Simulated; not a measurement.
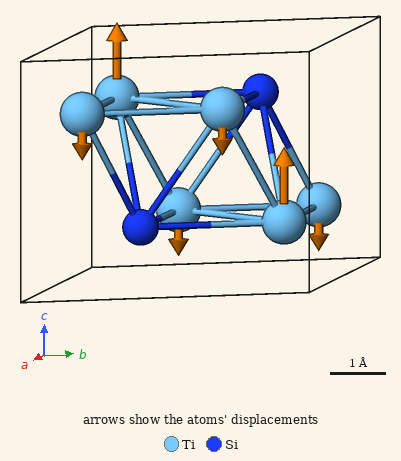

One vibrational mode of solid Ti₃Si at the zone centre. The orange arrows are the displacements of the atoms (eigenvector over the root of the mass), of arbitrary overall length and sign. Style: ball-and-stick. Shown: the cell of the calculation, slightly off an axis.

All numbers below come from DFT LDA, scalar-relativistic, plane waves, PAW.

The input:
```yaml
crystal:
  lattice:
    - [5.5158334969, 0.0, 0.0]
    - [-2.7579167485, 4.7768519313, 0.0]
    - [0.0, 0.0, 4.4524528779]
  atoms:
    - { symbol: Ti, position: [0.3427272438, 0.1713636219, 0.75] }
    - { symbol: Ti, position: [0.8286363781, 0.1713636219, 0.75] }
    - { symbol: Ti, position: [0.8286363781, 0.6572727562, 0.75] }
    - { symbol: Ti, position: [0.6572727562, 0.8286363781, 0.25] }
    - { symbol: Ti, position: [0.1713636219, 0.8286363781, 0.25] }
    - { symbol: Ti, position: [0.1713636219, 0.3427272438, 0.25] }
    - { symbol: Si, position: [0.3333333333, 0.6666666667, 0.75] }
    - { symbol: Si, position: [0.6666666667, 0.3333333333, 0.25] }
basis:
  ecutwfc: 420
kpoints:
  mp_grid: { grid: [6, 6, 8] }
hamiltonian:
  xc: lda
scf:
  occupations: { method: fermi_dirac, width: 0.15 }
output:
  eigenvalues: true
phonons:
  method: dfpt
  eigenvectors: true
  qmesh: [2, 2, 2]
  temperatures: { t_max: 1000, t_step: 100 }
  qpath:
    path:
      - [[0.0, 0.0, 0.0], [0.5, 0.0, 0.0], [0.33333333, 0.33333333, 0.0], [0.0, 0.0, 0.0], [0.0, 0.0, 0.5], [0.5, 0.0, 0.5], [0.33333333, 0.33333333, 0.5], [0.0, 0.0, 0.5]]
      - [[0.5, 0.0, 0.5], [0.5, 0.0, 0.0]]
      - [[0.33333333, 0.33333333, 0.5], [0.33333333, 0.33333333, 0.0]]
    npoints: 8
```

Launched with:
```bash
dft run input.yaml --threads 4 --pin off --max-ram 12288MiB --backend cpu --events-out ev --progress --plain --runs-dir out
```

The frequencies depend somewhat on the k-mesh and the smearing.

**What mode is this, and where does it lie in the spectrum?**

This is the E₂u mode (doubly degenerate; one member of the set is drawn) at 251 cm⁻¹, optical level 6 of 13, counted from below (close levels taken together), silent by symmetry (neither infrared- nor Raman-active). The Si atoms stay at rest; atoms of one kind move against one another, with no net shift of their sublattice; it stretches the Ti–Ti bonds (2.76 Å).

Cost: the LDA phonon run behind this took 14 min (wall time) on 4 threads of Intel Xeon at 2.5 GHz (Skylake/Cascade Lake), with a peak memory of 1.9 GiB. The host was shared, so the time is rough. The program was a development build.
